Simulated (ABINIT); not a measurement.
# InTe (Pm-3m) in ABINIT: notebook, part 2 of 2

ABINIT 10.8.3 (patched build). Earlier steps stand in the parts before.

## 3. Single point, LDA

run.abi

```
# Pseudopotentials
pp_dirpath "./"
pseudos "Te.GGA_PBE-JTH.xml, In.GGA_PBE-JTH.xml"

# Structure
acell 3*1.0
rprim
     7.3365895583     0.0000000000     0.0000000000
     0.0000000000     7.3365895583     0.0000000000
     0.0000000000     0.0000000000     7.3365895583
ntypat 2
znucl 52 49
natom 2
typat 1 2
xred
     0.5000000000     0.5000000000     0.5000000000
     0.0000000000     0.0000000000     0.0000000000

# Plane-wave basis
ecut 26.0
pawecutdg 48.0

# k points
kptopt 1
ngkpt 7 7 7
nshiftk 1
shiftk 0.0 0.0 0.0

# Exchange and correlation
ixc 7

# Bands and occupations
nband 14
occopt 3
tsmear 0.05 eV

# SCF cycle
nstep 100
tolvrs 1.0e-9

# Output
iomode 3
prtwf 0
prteig 0
prtebands 0
enunit 1
prtden 1
prtvha 1
prtvclmb 1
prtpot 1
```

Potentials or basis: JTH PAW PBE v2.0.

Command:

```console
$ abinit run.abi > log 2>&1
```

run.abo:

```text
.Version 10.8.3 of ABINIT
 Symmetries : space group Pm -3 m (#221); Bravais cP (primitive cubic)
================================================================================
 Values of the parameters that define the memory need of the present run
     intxc =       0    ionmov =       0      iscf =      17    lmnmax =      18
     lnmax =       6     mgfft =      36  mpssoang =       3    mqgrid =    3001
     natom =       2  nloc_mem =       2    nspden =       1   nspinor =       1
    nsppol =       1      nsym =      48    n1xccc =       1    ntypat =       2
    occopt =       3   xclevel =       1
       mpw =        2511          nfft =       46656          nkpt =          20
 PAW method is used; the additional fine FFT grid is defined by:
   mgfftf=        48    nfftf =    110592
================================================================================
================================================================================

--------------------------------------------------------------------------------
------------- Echo of variables that govern the present computation ------------
--------------------------------------------------------------------------------
 -outvars: echo values of preprocessed input variables --------
            acell      1.0000000000E+00  1.0000000000E+00  1.0000000000E+00 Bohr
              amu      1.27600000E+02  1.14820000E+02
             ecut      2.60000000E+01 Hartree
           enunit           1
              ixc           7
         kptrlatt        7    0    0      0    7    0      0    0    7
          kptrlen      5.13561269E+01
            natom           2
            nband          14
            ngfft          36      36      36
          ngfftdg          48      48      48
             nkpt          20
            nstep         100
             nsym          48
           ntypat           2
           occopt           3
        pawecutdg      4.80000000E+01 Hartree
        prtebands           0
           prteig           0
           prtpot           1
         prtvclmb           1
           prtvha           1
            prtwf           0
            rprim      7.3365895583E+00  0.0000000000E+00  0.0000000000E+00
                       0.0000000000E+00  7.3365895583E+00  0.0000000000E+00
                       0.0000000000E+00  0.0000000000E+00  7.3365895583E+00
          spgroup         221
[... 152 lines left out ...]
 frms,max,avg= 0.0000000E+00 0.0000000E+00   0.000E+00  0.000E+00  0.000E+00 e/A
 length scales=  1.000000000000  1.000000000000  1.000000000000 bohr
              =  0.529177210544  0.529177210544  0.529177210544 angstroms
 Fermi (or HOMO) energy (eV) =  -1.88914   Average Vxc (eV)= -10.07081
 Eigenvalues (   eV  ) for nkpt=  20  k points:
 kpt#   1, nband= 14, wtk=  0.00292, kpt=  0.0000  0.0000  0.0000 (reduced coord)
 -16.22107  -16.22107  -16.12782  -16.12782  -16.12782  -13.99676   -5.33569   -3.18053
  -3.18053   -3.18053    2.37422    2.37422    5.15824    5.15824
 prteigrs : prtvol=0 or 1, do not print more k-points.

--- !EnergyTerms
iteration_state     : {dtset: 1, }
comment             : Components of total free energy in Hartree
kinetic             :  1.64005866363010E+01
hartree             :  2.27193625374321E+01
xc                  : -1.15047119387202E+01
Ewald energy        : -4.81659760984148E+01
psp_core            :  6.53443730630448E+00
local_psp           : -6.19904159839902E+01
PAW spherical_terms :  9.42192630562290E+00
internal            : -6.65847912354647E+01
'-kT*entropy'       : -7.31396075511033E-04
total_energy        : -6.65855226315402E+01
total_energy_eV     : -1.81188437471735E+03
...

--- !EnergyTermsDC
iteration_state     : {dtset: 1, }
comment             : '"Double-counting" decomposition of free energy'
band_energy         : -8.10221226030727E+00
Ewald energy        : -4.81659760984148E+01
psp_core            :  6.53443730630448E+00
xc_dc               : -2.64817448858437E+01
PAW spherical_terms :  9.63069938002791E+00
internal            : -6.65847965582333E+01
'-kT*entropy'       : -7.31396075511033E-04
total_energy_dc     : -6.65855279543088E+01
total_energy_dc_eV  : -1.81188451955726E+03
...

--- !EnergyTermsWithPAWCore
iteration_state     : {dtset: 1, }
comment             : 'Components of total free energy, including PAW core contributions'
Total energy        : -1.26655836864832E+04
Total energy DC     : -1.26655836918059E+04
Total energy (eV)   : -3.44648089723689E+05
Total energy DC (eV): -3.44648089868529E+05
...

 Cartesian components of stress tensor (hartree/bohr^3)
  sigma(1 1)=  1.35998897E-04  sigma(3 2)=  0.00000000E+00
  sigma(2 2)=  1.35998897E-04  sigma(3 1)=  0.00000000E+00
  sigma(3 3)=  1.35998897E-04  sigma(2 1)=  0.00000000E+00

-Cartesian components of stress tensor (GPa)         [Pressure= -4.0012E+00 GPa]
- sigma(1 1)=  4.00122570E+00  sigma(3 2)=  0.00000000E+00
- sigma(2 2)=  4.00122570E+00  sigma(3 1)=  0.00000000E+00
- sigma(3 3)=  4.00122570E+00  sigma(2 1)=  0.00000000E+00

== END DATASET(S) ==============================================================
================================================================================

 -outvars: echo values of variables after computation  --------
            acell      1.0000000000E+00  1.0000000000E+00  1.0000000000E+00 Bohr
           etotal     -6.6585527954E+01
            fcart     -0.0000000000E+00 -0.0000000000E+00 -0.0000000000E+00
                      -0.0000000000E+00 -0.0000000000E+00 -0.0000000000E+00
            rprim      7.3365895583E+00  0.0000000000E+00  0.0000000000E+00
                       0.0000000000E+00  7.3365895583E+00  0.0000000000E+00
                       0.0000000000E+00  0.0000000000E+00  7.3365895583E+00
           strten      1.3599889728E-04  1.3599889728E-04  1.3599889728E-04
                       0.0000000000E+00  0.0000000000E+00  0.0000000000E+00
           xangst      1.9411779987E+00  1.9411779987E+00  1.9411779987E+00
                       0.0000000000E+00  0.0000000000E+00  0.0000000000E+00
             xred      5.0000000000E-01  5.0000000000E-01  5.0000000000E-01
                       0.0000000000E+00  0.0000000000E+00  0.0000000000E+00
 Calculation completed.
```

Run time: 27 s. Hardware: 1 thread of Arm Neoverse N1, shared host; peak memory 0.11 GiB.

What came out:

```
Free energy                                           : -1811.8845 eV
Pressure                                              : -4.0 GPa
Band gap on the k mesh                                : none (metal or under the smearing width)
Valence electrons inside the program's atomic spheres : Te 3.07; In 11.03
```

Levels at points of the mesh, in eV from the Fermi level:
```tsv
k point	band 6	band 7	band 8	band 9	band 10	band 11	band 12	band 13	band 14
(0.00, 0.00, 0.00)	-12.11	-3.45	-1.29	-1.29	-1.29	4.26	4.26	7.05	7.05
```

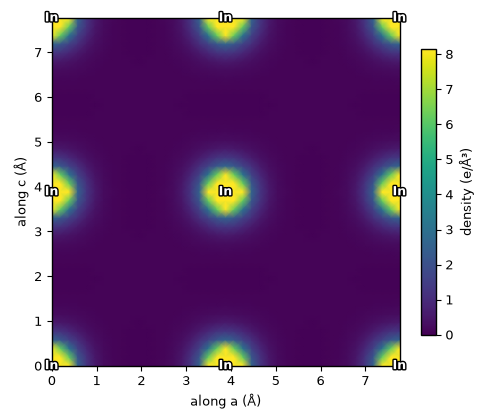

Electron density as the program wrote it (valence pseudo-density with compensation charges) in the ac plane at y = 0.000 (fractional), which holds In.

Caveat: the PAW data sets were made with another functional, which shifts forces and pressure a little. The run has no spin-orbit coupling, so splittings on Te are missing.
